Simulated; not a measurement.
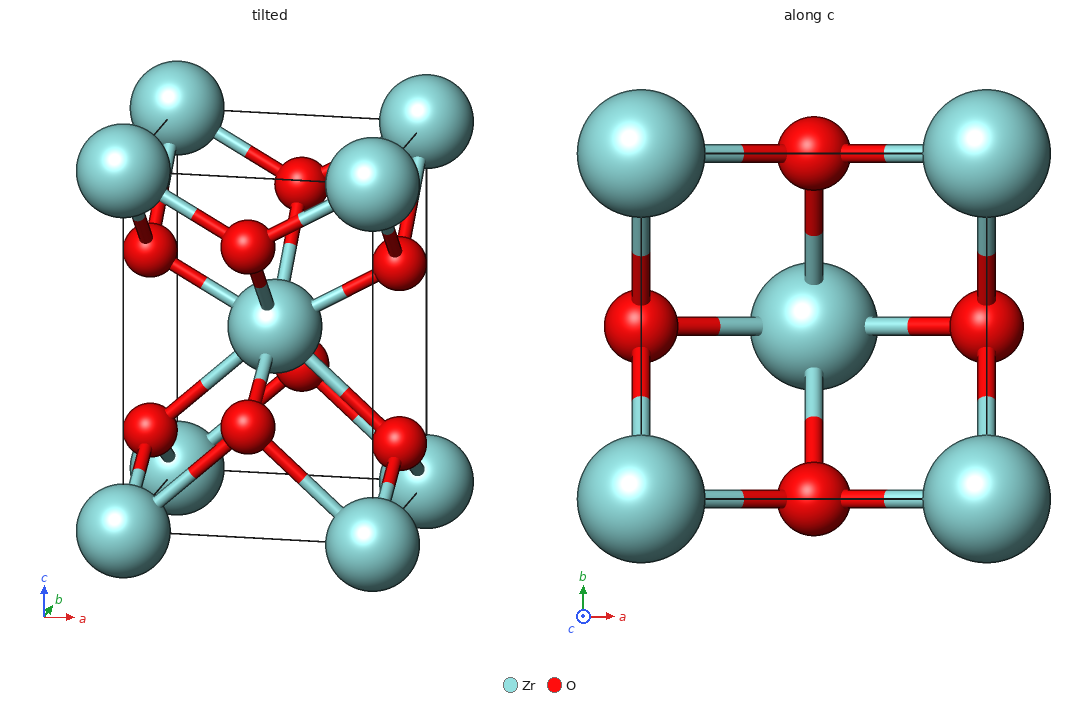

The crystal in a ball-and-stick representation, seen slightly off an axis and along the c axis. The conventional unit cell is outlined; an atom on or near a face, edge or corner is repeated at each equivalent position. Cell: a = 3.62 Å, b = 3.62 Å, c = 5.28 Å, α = 90.00°, β = 90.00°, γ = 90.00°.

It derives from a structure as deposited in the Crystallography Open Database. Earlier steps of the study may have refined or changed the cell and positions. It was run through an electronic-structure code as a DFT input.

> Summary of the structure:

The solid is ZrO$_{2}$. The symmetry is that of P4_2/nmc (No. 137), on a primitive tetragonal lattice. The cell comprises 2 formula units: 2 Zr, 4 O. Each Zr is bonded to eight O in a distorted cubic arrangement at about 2.1 to 2.4 Å. O is coordinated by four Zr in a distorted tetrahedral arrangement at about 2.1 to 2.4 Å. Not all metal-metal contacts are counted. The bonds build a three-dimensional framework.

Computational set-up: DFT r2SCAN, scalar-relativistic, plane waves, PAW, plane waves up to 500 eV, a 6×6×4 sampling of the Brillouin zone, Gaussian smearing of 0.02 eV, no spin polarisation.

> Predict the gap.

An insulator at this level, with a gap of 4.58 eV, indirect.

> Give the Bader charge of each element.

Zr +2.70 e; O -1.35 e.

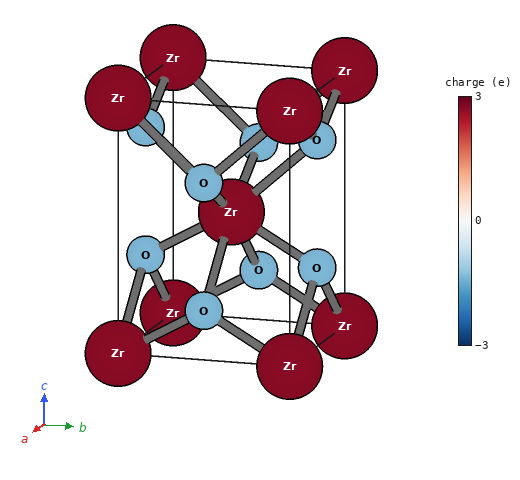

The atoms coloured by those charges. The run's cell of 6 atoms is drawn.

> Has the structure come to rest?

No. The largest force is 0.02 eV/Å. The pressure is -3.9 GPa, so the cell would contract.

The r2SCAN single point behind this (6 atoms in its input) needed 60 s of wall time on one thread of Intel Xeon Platinum 8488C (Sapphire Rapids), with a peak memory of 0.62 GiB. Command: `dft run input.yaml --threads 1 --pin off --max-ram 2560MiB --backend cpu --events-out ev --progress --plain --runs-dir out`. The host was shared, and the program was a development build.
